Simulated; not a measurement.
ScAl3

The calculation's input:

```
crystal:
  lattice:
    - [-4.0712986161, 0.0, -4.0712986161]
    - [0.0, -4.0712986161, -4.0712986161]
    - [-4.0712986161, -4.0712986161, 0.0]
  atoms:
    - { symbol: Sc, position: [0.0, 0.0, 0.0221210545] }
    - { symbol: Sc, position: [0.5, 0.5, 0.5221210545] }
    - { symbol: Al, position: [0.0273574314, 0.4726425686, 0.4785950226] }
    - { symbol: Al, position: [0.5273574314, -0.0273574314, -0.0214049774] }
    - { symbol: Al, position: [-0.0273574314, 0.5273574314, -0.0214049774] }
    - { symbol: Al, position: [0.4726425686, 0.0273574314, 0.4785950226] }
    - { symbol: Al, position: [0.5, 0.5, 0.0059524539] }
    - { symbol: Al, position: [1.0, 1.0, 0.5059524539] }
basis:
  ecutwfc: 420
kpoints:
  mp_grid: { grid: [10, 10, 10] }
hamiltonian:
  xc: pbesol
scf:
  occupations: { method: gaussian, width: 0.15 }
output:
  forces: true
  stress: true
  eigenvalues: true
  write_density: true
  write_potential: true
  elf: true
  volumetric_format: npy
```

Run with:

```sh
dft run input.yaml --threads 2 --pin off --max-ram 5120MiB --backend cpu --events-out ev --progress --plain --runs-dir out
```

Space group Amm2; a cell that goes back to a database of computed crystals (as listed there, or changed since), not necessarily the ambient phase; not relaxed (largest force 1.3 eV/Å); computed pressure about 2 GPa in this cell.

Theory: DFT PBEsol, scalar-relativistic, plane waves, PAW.

The density is the valence pseudo-density of a PAW calculation; it isn't the true density close to the nuclei.

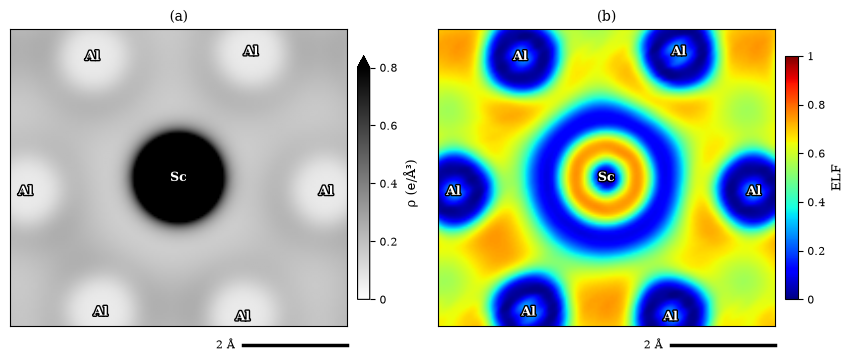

Figure 1. (a) valence pseudo-density; (b) ELF on the (100) plane of the calculation cell.

> What do the fields say about this system?

The plane passes through Sc and Al nuclei. Sc–Al (2.79 Å): ρ is about 0.2 e/Å³ halfway; the ELF peaks at about 0.65 in the valence shell of Al, 1.0 Å from its nucleus, and is about 0.35 at the midpoint. Al–Al (2.73 Å): the density is about 0.24 e/Å³ at the midpoint; the ELF peaks at about 0.75 between the atoms. Sc–Al (2.85 Å): the density is about 0.18 e/Å³ at the midpoint; the ELF peaks at about 0.65 in the valence shell of Al, 1.0 Å from its nucleus, and is about 0.30 at the midpoint. Sc–Al (2.94 Å): ρ is about 0.17 e/Å³ halfway; the ELF peaks at about 0.55 in the valence shell of Al, 1.1 Å from its nucleus, and is about 0.30 at the midpoint: no shared electron pair shows on this line. Between the atoms the lowest density in this plane is 0.16 e/Å³. The features right at Sc lie inside the PAW spheres, where the map follows smoothed inner orbitals and isn't to be read closely.

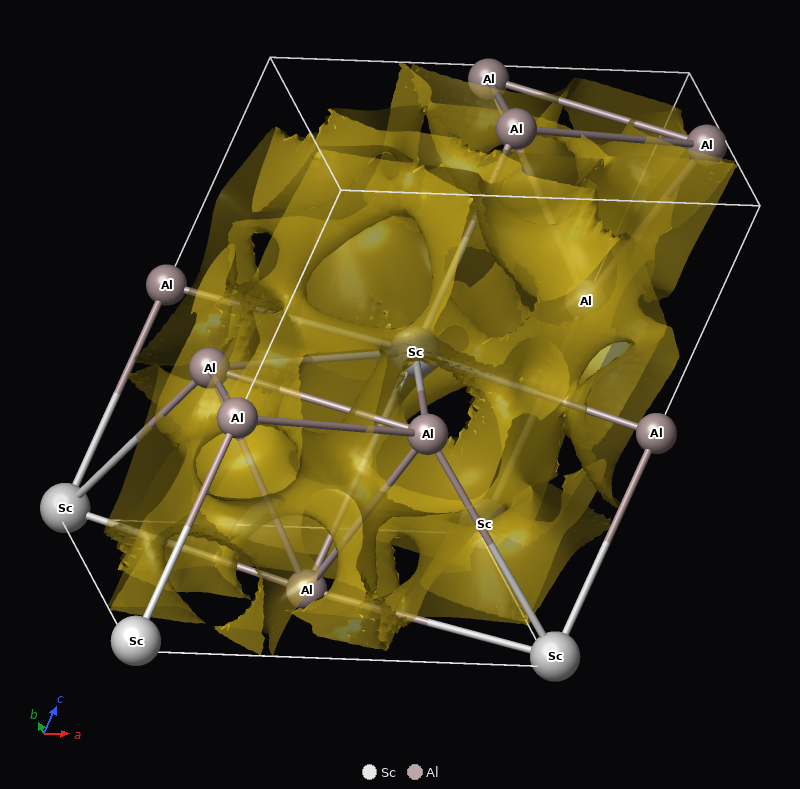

Figure 2. Isosurface of the electron localisation function at 0.6 (yellow), seen at an oblique angle. Only the valence region is drawn (cores and ρ < 0.01 e/Å³ removed). Sticks mark near contacts.

> Where are the electrons localised?

The surface consists of one network that runs through the whole crystal, counted in one cell of 8 atoms. Any copies at cell faces, edges or corners count once. Profiles from the grid: Al–Al (2.56 Å): the ELF peaks at about 0.75 between the atoms.

> Does the calculation make it a metal, or give it a gap?

It is metallic or semimetallic at this level of theory: no gap opens.

The PBEsol single point behind this (8 atoms in its input) took 37 s of wall time on 2 threads of Arm Neoverse V2, with a peak memory of 0.73 GiB. The host was shared, and the program was a development build.
